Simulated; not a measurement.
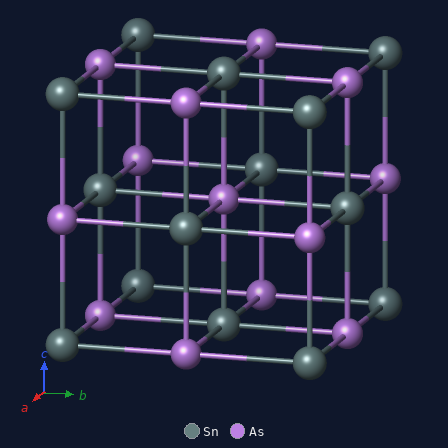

System: SnAs, space group Fm-3m (No. 225). The picture shows the conventional cell.

Structure:
```
CELL_PARAMETERS angstrom
0.00000 2.90120 2.90120
2.90120 0.00000 2.90120
2.90120 2.90120 0.00000
ATOMIC_POSITIONS crystal
Sn 0.00000 0.00000 0.00000
As 0.50000 0.50000 0.50000
```

One of the inputs:
```
crystal:
  lattice:
    - [0.0, 2.7738639563, 2.7738639563]
    - [2.7738639563, 0.0, 2.7738639563]
    - [2.7738639563, 2.7738639563, 0.0]
  atoms:
    - { symbol: Sn, position: [0.0, 0.0, 0.0] }
    - { symbol: As, position: [0.5, 0.5, 0.5] }
basis:
  ecutwfc: 420
kpoints:
  mp_grid: { grid: [12, 12, 12] }
hamiltonian:
  xc: pbe
scf:
  occupations: { method: gaussian, width: 0.1 }
output:
  forces: true
  stress: true
  eigenvalues: true
relax:
  adjacent_minimum: "off"
  f_tol: 0.008
  max_steps: 50
  cell: { stress_tol: 0.08, p_target: 12.0 }
```

Calculation: volume, enthalpy and cell of a crystal along a series of hydrostatic pressures at zero temperature, keeping its symmetry; changes are against the given cell; the k mesh follows the cell and the gap; plane waves with PAW datasets, Γ-centred k mesh. Level: PBE, no spin polarisation.

- wave cutoff: 420 eV
- occupations: Gaussian
- k mesh at zero pressure: 12×12×12
- smearing width at zero pressure: 0.1 eV

What does the calculation give for the volume change against applied pressure? The applied pressure takes the values −1, 0, 1, 4, 12, 25, 50, 90 GPa.

The volume change falls from 1.74 % at applied pressure −1 GPa to −37.42 % at 90 GPa. The solid is metallic at every point.

```csv
applied pressure (GPa),volume change (%)
-1,1.74
0,0.00
1,-1.44
4,-5.32
12,-12.72
25,-20.39
50,-29.30
90,-37.42
```

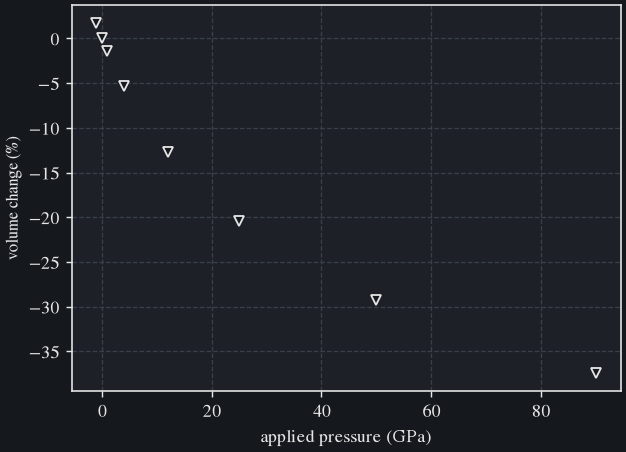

Caveats: far from the equilibrium volume.

Timing: 8 timed runs behind this (inputs of 2 atoms) took 10 to 17 s of wall time each (median 13 s), on 1 to 2 threads of Intel Xeon Platinum 8375C (Ice Lake), where recorded. For example: PBE cell relaxation, 14 s on 2 threads. Some hosts were shared with other jobs. The program was a development build.
